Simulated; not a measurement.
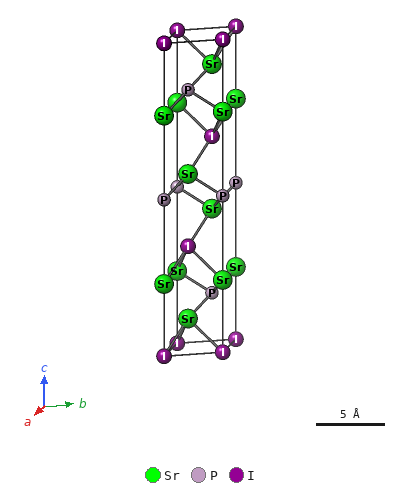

Fig. 1: The structure as given in the input (ball-and-stick view of the cell 3 times as large as that of the calculation, set on its symmetry axes, seen slightly off an axis). An atom can appear more than once, as a periodic image. Near neighbours in the periodic cell (some may lie outside the picture): Sr has 3 I at 3.57 Å and 3 P at 3.03 Å; P has 6 Sr at 3.03 Å; I has 6 Sr at 3.57 Å.

# Single-point calculation of Sr2PI

Sr2PI (R-3m, 4 atoms in the cell), computed with DFT, PBE, plane waves, PAW, no spin polarisation.

The structure derives from an entry of the Crystallography Open Database.

The input:
```yaml
crystal:
  lattice:
    - [2.2697263603, 1.3104271251, 7.8790251883]
    - [-2.2697263603, 1.3104271251, 7.8790251883]
    - [0.0, -2.6208542502, 7.8790251883]
  atoms:
    - { symbol: Sr, position: [0.230961154, 0.230961154, 0.230961154] }
    - { symbol: Sr, position: [0.769038846, 0.769038846, 0.769038846] }
    - { symbol: P, position: [0.5, 0.5, 0.5] }
    - { symbol: I, position: [0.0, 0.0, 0.0] }
basis:
  ecutwfc: 420
kpoints:
  mp_grid: { grid: [6, 6, 6], shift: [0.5, 0.5, 0.5] }
hamiltonian:
  xc: pbe
scf:
  occupations: { method: gaussian, width: 0.02 }
output:
  forces: true
  eigenvalues: true
  stress: true
```

Hardware: 8 threads of Arm Neoverse V1, 24 GiB of memory available, shared host.

Command:
```bash
dft run input.yaml --threads 8 --pin off --max-ram 14336MiB --backend cpu --events-out ev --progress --plain --runs-dir out
```

Output:
```
basis.fft_grid_basis auto: the FFT boxes are laid along the combinations [[1, 0, -1], [0, 1, -1], [0, 0, 1]] of the cell's own vectors, 4.539, 4.539 and 8.303 Å long. The dense box has 32×32×60 points. Along the cell's own vectors, as sized, it would have 60×60×60, 3.52 times as many. Of the 12 symmetry operations that the crystal satisfies within crystal.symmetry.tolerance (time reversal apart; of a slab, those that keep its plane) the dense box along the cell's own vectors carries 12, and the one as laid loses 8 of those. basis.fft_grid_basis: typed keeps the cell's own vectors: state it where this run's energies or levels are differenced outside the engine with another run's, or held beside a run that keeps those vectors.
Engine: dft, aarch64-unknown-linux-gnu
Pseudopotentials: kind: paw
Pseudopotential: Sr, paw, valence charge 10, recommended cutoff 420 eV (normal), Sr.paw
Pseudopotential: P, paw, valence charge 5, recommended cutoff 420 eV (normal), P.paw
Pseudopotential: I, paw, valence charge 17, recommended cutoff 420 eV (normal), I.paw
Functional definition: PBE
  parameter kappa = 0.804
  parameter beta = 0.06672455060314922
  exchange = pbe_x(kappa = kappa, mu = beta*pi^2/3)
  correlation = pbe_c(beta = beta)
Crystal: 4 atoms, lattice volume = 140.608 Å³
Basis set: ecut = 420 eV, 2787 PW (Γ), FFT grids on a1−a3, a2−a3, a3, exchange–correlation on 64×64×120 points (8 copies of the dense FFT grid, shifted against one another)
Bands: 26, of which v1, the nominal top of the filled ones, is band 21 counted from 1 (20 counted from 0)
Symmetry: 12 space group operations
Space group: R-3m (ITA 166), of the structure as read, at distance tolerance 5.2e-5 Å
k-points: 28 of 216
Non-local potential: Sr, projectors of the file, l = 0: 3, l = 1: 2, l = 2: 2
Non-local potential: P, projectors of the file, l = 0: 2, l = 1: 2, l = 2: 2
Non-local potential: I, projectors of the file, l = 0: 2, l = 1: 2, l = 2: 2, l = 3: 2
PAW form: soft (Blöchl's): semilocal exchange-correlation on the pseudo side does not see the compensation charge
PAW one-centre angular grid: Sr, 110 points (default); XC on 64 Gauss nodes
PAW one-centre angular grid: P, 110 points (default); XC on 64 Gauss nodes
PAW one-centre angular grid: I, 590 points (default); XC on 64 Gauss nodes
Initial density: superposition of atomic densities (neutral atoms: chi_scale 0, normalization atom), corrected by the library's trained network
Initial wavefunctions: pseudopotential atomic-orbital guess
Functional: x = pbe(κ = 0.804, μ = 0.2195149727645171), c = pbe(β = 0.06672455060314922)
SCF iter   1: F=—  HF=-15362.837279 eV  |F-HF|=—  |Δ(HF+E_count)|=         —  Δρ=6.98e-4  dr2=7.98e-4  ethr=1.77e-3  ⟨swp⟩=11.7  Hψ=4880  notcnv=0
preconditioner: auto → Resta (q_TF=auto, 2.231 Å⁻¹)  ε∞=4.4  [insulator: Δε(μ)=1.727 eV  Ē_g=6.325 eV  σ=0.020 eV  W_gap=1.00  n_scr=28 (ndim 8)  ℏωp=11.7 eV  f_vac=0.005  D(μ)=0.00/eV (n_scr^D=0)  ε∞_Penn≈4.4]
SCF iter   2: F=—  HF=-15362.837946 eV  |F-HF|=—  |Δ(HF+E_count)|=   6.67e-4  Δρ=5.39e-4  dr2=7.45e-4  ethr=1.90e-6  ⟨swp⟩=3.5  Hψ=2167  notcnv=0  defer=28
SCF iter   3: F=—  HF=-15362.837918 eV  |F-HF|=—  |Δ(HF+E_count)|=   2.77e-5  Δρ=3.23e-4  dr2=2.73e-4  ethr=1.77e-6  ⟨swp⟩=2.0  Hψ=789  notcnv=0
automatic band count: iteration 3 solves 25 bands in place of 26: the levels show a gap, and the empty bands left out lie too high to hold charge; the band table lists the bands solved (type scf.n_extra_bands for more)
SCF iter   4: F=—  HF=-15362.837967 eV  |F-HF|=—  |Δ(HF+E_count)|=   4.89e-5  Δρ=1.09e-4  dr2=1.86e-5  ethr=6.50e-7  ⟨swp⟩=2.1  Hψ=1090  notcnv=0
SCF iter   5: F=—  HF=-15362.837974 eV  |F-HF|=—  |Δ(HF+E_count)|=   6.12e-6  Δρ=6.52e-5  dr2=7.68e-6  ethr=4.43e-8  ⟨swp⟩=2.7  Hψ=1174  notcnv=0
SCF iter   6: F=—  HF=-15362.837971 eV  |F-HF|=—  |Δ(HF+E_count)|=   2.30e-6  Δρ=2.31e-5  dr2=1.06e-6  ethr=1.83e-8  ⟨swp⟩=2.9  Hψ=1345  notcnv=0
SCF iter   7: F=—  HF=-15362.837971 eV  |F-HF|=—  |Δ(HF+E_count)|=   3.09e-7  Δρ=8.52e-6  dr2=1.53e-7  ethr=2.52e-9  ⟨swp⟩=2.9  Hψ=1299  notcnv=0
SCF iter   8: F=-15362.837971 eV  HF=-15362.837971 eV  |F-HF|=9.30e-9  |Δ(HF+E_count)|=   5.60e-8  Δρ=2.14e-6  dr2=1.16e-8  ethr=2.38e-10  ⟨swp⟩=7.9  Hψ=3357  notcnv=0
SCF 1 converged in 8 iterations: F = -15362.837971 eV  dr2 = 1.16e-8
  greatest PAW one-centre occupation: 0.999 electrons in one spin orbital (limit 2), on the I atom at site 3 (counted from 0), in its partial waves of l = 2
```

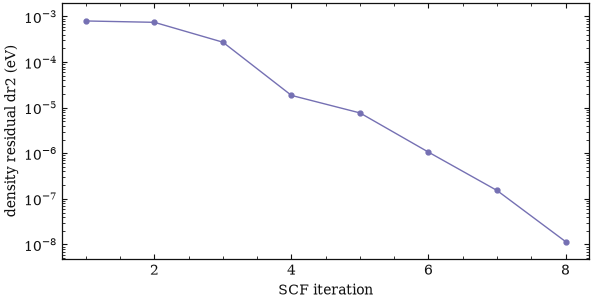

Fig. 2: Convergence of the self-consistent field: density residual dr2 against the SCF iteration. The residual falls at every step.

```
SCF converged after 8 iterations
Free energy (F): -15362.837971 eV
Harris-Foulkes:  -15362.837971 eV  (|F-HF|=9.30e-9)
Internal energy: -15362.837971 eV  (E = F + TS)
E sigma→0 (E₀):  -15362.837971 eV
Fermi energy:    7.009503 eV
--- Per-component energies (eV) ---
  E_band       = -595.538020
  E_kinetic    = 748.232690
  E_local      = -3591.178034  (includes V_loc(G=0)·N_el)
  E_nonlocal   = 347.491496
  E_hartree    = 1460.288122
  E_xc         = -536.601141
  E_vxc        = -513.949585  (∫ρ·V_xc dr)
  E_paw        = -10775.660161  (= ΣΔE_a)
  E_vpaw       = -506.708813  (= ΣTr[D̂ρ^β])
  E_aug_tail   = -0.000000  (compensation charges beyond the density's cutoff)
  E_ewald      = -3015.410943
  E_smearing   = -0.000000  (= −TS)
  E_closure    = -0.000000  (closes the sum)
  Σ components = -15362.837971   (vs F -15362.837971, Δ=0.00e0)
--- Forces (eV/Å), atoms counted from 1 ---
  atom   1  Sr     0.00000000    -0.00000000     0.00017378
  atom   2  Sr     0.00000000     0.00000000    -0.00017378
  atom   3  P      0.00000000     0.00000000    -0.00000000
  atom   4  I      0.00000000     0.00000000    -0.00000000
  max |Σ_I F_I| component: 2.31e-18 eV/Å
--- Stress (GPa, compression-positive) ---
       -0.043187       0.000000      -0.000000
        0.000000      -0.043187      -0.000000
       -0.000000      -0.000000       0.056036
  P = ⅓ Tr σ = -0.0101 GPa (-0.101 kbar)
--- Band table (eV; the first three rows and the last of 28) ---
  k-point 0: bands = ["-39.1606", "-39.1591", "-39.1591", "-39.1453", "-39.1453", "-28.4020", "-28.3849", "-10.6198", "-10.4023", "-10.3888", "-10.3888", "-10.3554", "-10.3554", "-6.9052", "-1.6715", "2.3971", "3.7532", "3.7532", "5.5581", "6.1474", "6.1474", "8.3459", "9.3636", "9.4911", "9.4911"]
  k-point 1: bands = ["-39.1606", "-39.1591", "-39.1591", "-39.1452", "-39.1452", "-28.3998", "-28.3848", "-10.5989", "-10.4420", "-10.4000", "-10.3940", "-10.3771", "-10.3567", "-6.8591", "-1.6026", "2.5304", "3.2960", "3.6642", "5.4759", "5.7377", "6.1199", "8.9099", "9.0658", "9.9151", "10.0008"]
  k-point 2: bands = ["-39.1605", "-39.1592", "-39.1591", "-39.1452", "-39.1451", "-28.3948", "-28.3851", "-10.5667", "-10.5054", "-10.4313", "-10.4201", "-10.3951", "-10.3616", "-6.7706", "-1.4489", "2.5329", "2.7368", "3.4958", "5.1173", "5.7038", "6.0801", "8.4579", "9.5294", "9.9857", "10.3890"]
  k-point 27: bands = ["-39.1606", "-39.1591", "-39.1591", "-39.1452", "-39.1452", "-28.3996", "-28.3850", "-10.5784", "-10.4670", "-10.4009", "-10.3940", "-10.3747", "-10.3559", "-6.8529", "-1.6241", "2.6694", "3.2544", "3.6784", "5.1881", "5.8026", "6.0600", "8.7888", "9.5795", "9.8155", "9.9582"]
```

Results in brief:

| quantity | value |
| --- | --- |
| outcome | converged |
| space group (tolerance 0.01 Å) | R-3m (166) |
| electrons treated | 42 |
| free energy | −15362.8380 eV |
| Fermi energy | 7.010 eV |
| gap on the k-point mesh | 1.72 eV |
| pressure | −0.01 GPa |
| largest force (length of the vector) | under 0.001 eV/Å |
| wall time | 1.3 s (CPU time 8.9 s) |
| peak memory | 0.55 GiB |

Settings chosen away from the usual ones: kpoints.mp_grid.shift set to [0.5, 0.5, 0.5].
